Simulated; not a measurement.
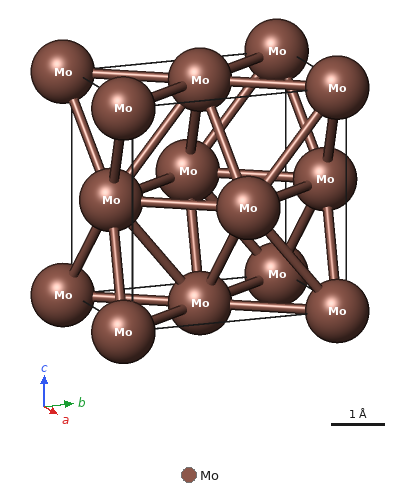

Figure 1. The structure as given in the input (ball-and-stick view of the cell 2 times as large as that of the calculation, set on its symmetry axes, seen slightly off an axis). An atom can appear more than once, as a periodic image.

# Mo: single-point calculation

Mo (2 atoms in the cell), computed with DFT PBEsol, scalar-relativistic, plane waves, PAW, no spin polarisation.

The structure derives from an entry of the Crystallography Open Database. It belongs to a series of runs on one base structure; here: mode 5 (197.0 1/cm) frozen in, largest displacement +0.188 A. Figures and captions count atoms from 1; the log counts them from 0 in places.

**Input file**
```yaml
crystal:
  lattice:
    - [-1.5646534271, 1.5646534271, 1.5646534271]
    - [1.5646534271, -1.5646534271, 1.5646534271]
    - [3.1293068543, 3.1293068543, 0.0]
  atoms:
    - { symbol: Mo, position: [-0.0423680156, 0.0423680156, 0.0] }
    - { symbol: Mo, position: [0.5423680156, 0.4576319844, 0.5] }
basis:
  ecutwfc: 420
kpoints:
  mp_grid: { grid: [24, 24, 14] }
hamiltonian:
  xc: pbesol
scf:
  occupations: { method: gaussian, width: 0.15 }
output:
  forces: true
  stress: true
  eigenvalues: true
  write_density: true
  write_potential: true
  elf: true
  volumetric_format: npy
```

Launch command:
```bash
dft run input.yaml --threads 2 --pin off --max-ram 5120MiB --backend cpu --events-out ev --progress --plain --runs-dir out
```

**The program's output**
```
Engine: dft, aarch64-unknown-linux-gnu
Pseudopotentials: kind: paw
Pseudopotential: Mo, paw, valence charge 14, recommended cutoff 420 eV (normal), Mo.paw
Functional definition: PBEsol
  exchange = pbesol_x
  correlation = pbesol_c
Crystal: 2 atoms, lattice volume = 30.644 Å³
Basis set: ecut = 420 eV, 609 PW (Γ), exchange–correlation on 40×40×60 points (8 copies of the dense FFT grid, shifted against one another)
Bands: 18, of which v1, the nominal top of the filled ones, is band 14 counted from 1 (13 counted from 0)
Symmetry: 8 space group operations
Space group: Cmcm (ITA 63), of the structure as read, at distance tolerance 3.1e-5 Å
k-points: 1256 of 8064
Non-local potential: Mo, projectors of the file, l = 0: 3, l = 1: 2, l = 2: 2, l = 3: 1
PAW form: soft (Blöchl's): semilocal exchange-correlation on the pseudo side does not see the compensation charge
PAW frozen core: Mo, regenerated for the run's functional, and the local potential with it (the file was generated under x = pbe(κ = 0.804, μ = 0.2195149727645171), c = pbe(β = 0.06672455060314922))
PAW one-centre angular grid: Mo, 590 points (default); XC on 64 Gauss nodes
Initial density: superposition of atomic densities (neutral atoms: chi_scale 0, normalization atom), corrected by the library's trained network
Initial wavefunctions: pseudopotential atomic-orbital guess
Functional: x = pbesol(κ = 0.804, μ = 0.12345679012345678), c = pbesol(β = 0.046)
SCF iter   1: F=—  HF=-9794.547223 eV  |F-HF|=—  |Δ(HF+E_count)|=         —  Δρ=5.52e-3  dr2=4.56e-3  ethr=1.77e-3  ⟨swp⟩=5.1  Hψ=100189  notcnv=0
preconditioner: auto → none  [metal: Δε(μ)=0.002 eV  Ē_g=4.739 eV  σ=0.150 eV  W_gap=0.01  n_scr=6 (ndim 8)  ℏωp=23.2 eV  f_vac=0.000  D(μ)=1.81/eV (n_scr^D=22)  sad-step TF]
SCF iter   2: F=—  HF=-9794.545996 eV  |F-HF|=—  |Δ(HF+E_count)|=   1.23e-3  Δρ=2.98e-3  dr2=1.20e-3  ethr=1.63e-5  ⟨swp⟩=2.0  Hψ=46263  notcnv=0
SCF iter   3: F=—  HF=-9794.545773 eV  |F-HF|=—  |Δ(HF+E_count)|=   2.23e-4  Δρ=3.63e-4  dr2=3.01e-5  ethr=4.29e-6  ⟨swp⟩=2.0  Hψ=29646  notcnv=0
SCF iter   4: F=—  HF=-9794.545786 eV  |F-HF|=—  |Δ(HF+E_count)|=   1.32e-5  Δρ=5.38e-5  dr2=2.60e-7  ethr=1.08e-7  ⟨swp⟩=2.5  Hψ=38791  notcnv=0
iter 5 did not close the SCF: its close was put off for the readings that it lacked (scf_convergence_deferred on its scf_iter line)
SCF iter   5: F=-9794.545786 eV  HF=-9794.545786 eV  |F-HF|=5.01e-8  |Δ(HF+E_count)|=   2.92e-7  Δρ=1.72e-5  dr2=7.13e-8  ethr=9.29e-10  ⟨swp⟩=2.0  Hψ=40227  notcnv=0
SCF iter   6: F=-9794.545786 eV  HF=-9794.545786 eV  |F-HF|=2.88e-9  |Δ(HF+E_count)|=   2.14e-8  Δρ=4.64e-6  dr2=4.13e-9  ethr=2.55e-10  ⟨swp⟩=5.3  Hψ=131574  notcnv=0
the search or the solves at the SCF's close seem to have found levels that the self-consistency loop had missed (the run counts 1). By its estimate they hold under 1e-12 electrons; where the run keeps them, the occupations were computed again with them
SCF 1 converged in 6 iterations: F = -9794.545786 eV  dr2 = 4.13e-9
  greatest PAW one-centre occupation: 0.999 electrons in one spin orbital (limit 2), on the Mo atom at site 1 (counted from 0), in its partial waves of l = 0
SCF converged after 6 iterations
Free energy (F): -9794.545786 eV
Harris-Foulkes:  -9794.545786 eV  (|F-HF|=2.88e-9)
Internal energy: -9794.525269 eV  (E = F + TS)
E sigma→0 (E₀):  -9794.535527 eV
Entropy (-TS):   -0.020517 eV (-10.259 meV/atom)
Fermi energy:    21.364359 eV
--- Per-component energies (eV) ---
  E_band       = -98.119377
  E_kinetic    = 884.115393
  E_local      = -1546.205184  (includes V_loc(G=0)·N_el)
  E_nonlocal   = 289.803642
  E_hartree    = 511.355016
  E_xc         = -365.474688
  E_vxc        = -457.833949  (∫ρ·V_xc dr)
  E_paw        = -6287.912460  (= ΣΔE_a)
  E_vpaw       = -290.706753  (= ΣTr[D̂ρ^β])
  E_aug_tail   = 0.000079  (compensation charges beyond the density's cutoff)
  E_ewald      = -3280.625666
  E_core_change = 0.418599  (= ΣΔE_core)
  E_smearing   = -0.020517  (= −TS)
  E_closure    = 0.000000  (closes the sum)
  Σ components = -9794.545786   (vs F -9794.545786, Δ=0.00e0)
--- Forces (eV/Å), atoms counted from 1 ---
  atom   1  Mo    -1.21754325     1.21754325     0.00000000
  atom   2  Mo     1.21754325    -1.21754325    -0.00000000
  max |Σ_I F_I| component: 2.22e-16 eV/Å
--- Stress (GPa, compression-positive) ---
        3.515109       7.637062       0.000000
        7.637062       3.515109       0.000000
        0.000000       0.000000       0.240204
  P = ⅓ Tr σ = 2.4235 GPa (24.235 kbar)
--- Band table (eV; the first three rows and the last of 1256) ---
  k-point 0: bands = ["-39.6866", "-39.3959", "-14.4178", "-13.3665", "-12.9891", "-12.9629", "-12.9051", "-12.8899", "14.1363", "16.0304", "18.0858", "19.8695", "20.3878", "20.4266", "22.6703", "22.8712", "22.9614", "23.1736"]
  k-point 1: bands = ["-39.6830", "-39.3997", "-14.4001", "-13.3616", "-12.9882", "-12.9681", "-12.9252", "-12.8911", "14.1951", "16.0526", "18.0942", "19.8330", "20.3666", "20.4895", "22.5231", "22.8863", "22.9334", "23.1137"]
  k-point 2: bands = ["-39.6725", "-39.4107", "-14.3477", "-13.3471", "-12.9939", "-12.9835", "-12.9758", "-12.8947", "14.3678", "16.1155", "18.1222", "19.7285", "20.3022", "20.6740", "22.2768", "22.6167", "22.7003", "23.2849"]
  k-point 1255: bands = ["-39.2954", "-39.2954", "-14.2802", "-14.2802", "-13.6880", "-13.6880", "-13.3712", "-13.3712", "16.6384", "16.6384", "18.1579", "18.1579", "20.7001", "20.7001", "22.3096", "22.3096", "26.0089", "26.0089"]
```

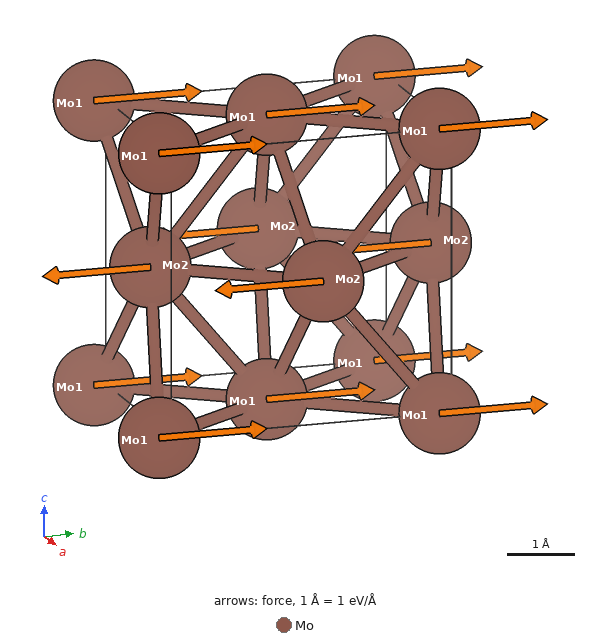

Figure 2. Forces on the atoms as orange arrows (ball-and-stick view of the cell 2 times as large as that of the calculation, set on its symmetry axes, seen slightly off an axis; atoms are numbered from 1 in the order of the input). The largest act on Mo1, Mo2 (1.72 eV/Å). The geometry is not a stationary point of this energy.

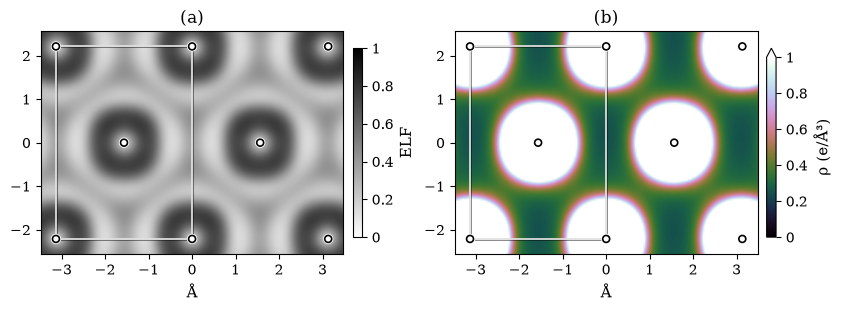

Figure 3. (a) ELF; (b) valence charge density (pseudo) on the (001) plane of the conventional cell. Circles mark the nuclei in the plane (Mo). The section cuts through Mo sites. Mo–Mo (2.71 Å): the density is about 0.39 e/Å³ at the midpoint; the ELF is about 0.30 at the midpoint; no shared electron pair. Away from the nuclei the density in this plane falls to 0.25 e/Å³ at its lowest. The strong features right at Mo lie inside the PAW spheres (semicore, d or f shells) and say nothing about bonding. In a PAW calculation such maps are meaningful between the atoms, not at the nuclei.

**Results in brief**

- outcome: converged
- space group (tolerance 0.01 Å): Cmcm (63)
- electrons treated: 28
- free energy: −9794.5458 eV
- Fermi energy: 21.364 eV
- gap on the k-point mesh: none (metallic)
- pressure: 2.42 GPa
- largest force (length of the vector): 1.722 eV/Å
- hardware: 2 threads of Arm Neoverse V1, 24 GiB of memory available, shared host
- wall time: 24 s (CPU time 47 s)
- peak memory: 0.76 GiB
